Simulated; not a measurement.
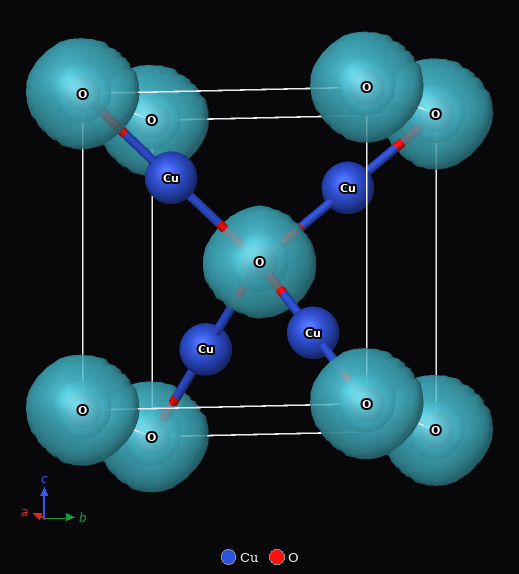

The picture shows: Cu2O. Isosurface of the electron localisation function at 0.7 (cyan), seen at an oblique angle. Only the valence region is drawn (cores and ρ < 0.01 e/Å³ removed). Sticks mark near contacts.

Space group P4₂/nnm; changed on purpose from its base cell (strain -0.080 along x and y, +0.000 along z, atoms carried along); computed pressure about 32 GPa in this cell; computed without spin polarisation.

These are results of DFT PBEsol, scalar-relativistic, plane waves, PAW, not measurements.

In a PAW calculation such maps are meaningful between the atoms, not at the nuclei.

Input

```
crystal:
  lattice:
    - [3.884564577, 0.0, 0.0]
    - [0.0, 3.884564577, 0.0]
    - [0.0, 0.0, 4.2223528011]
  atoms:
    - { symbol: Cu, position: [0.25, 0.25, 0.25] }
    - { symbol: Cu, position: [0.25, 0.75, 0.75] }
    - { symbol: Cu, position: [0.75, 0.75, 0.25] }
    - { symbol: Cu, position: [0.75, 0.25, 0.75] }
    - { symbol: O, position: [0.0, 0.0, 0.0] }
    - { symbol: O, position: [0.5, 0.5, 0.5] }
basis:
  ecutwfc: 420
kpoints:
  mp_grid: { grid: [8, 8, 8] }
hamiltonian:
  xc: pbesol
scf:
  occupations: { method: gaussian, width: 0.05 }
output:
  forces: true
  stress: true
  eigenvalues: true
  write_density: true
  write_potential: true
  elf: true
  volumetric_format: npy
```

Run with:

```sh
dft run input.yaml --threads 2 --pin off --max-ram 5120MiB --backend cpu --events-out ev --progress --plain --runs-dir out
```

Below, planes, directions and counts refer to the conventional cell (a = 3.88 Å, b = 3.88 Å, c = 4.22 Å, α = 90.00°, β = 90.00°, γ = 90.00°).

Question: What do the ELF domains correspond to?

Answer: At this value the surface marks out two regions wrapped around O (the valence shell of each), counted in one cell of 6 atoms. Regions shared between cells count once. Profiles from the grid: Cu–O (1.73 Å): the ELF peaks at about 0.85 in the valence shell of O, 0.6 Å from its nucleus, and is about 0.25 at the midpoint: no localised pair shows between them.

Question: Does the calculation give a band gap?

Answer: It has no gap at the Fermi level in this calculation; for some compounds with open d or f shells that is a failure of the functional, or of the magnetic order tried, and not a property.

Timing: the PBEsol single point behind this (6 atoms in its input) took 9.5 s (wall time) on 2 threads of Arm Neoverse V1, with a peak memory of 0.47 GiB. The host was shared, so the time is rough. The program was a development build.
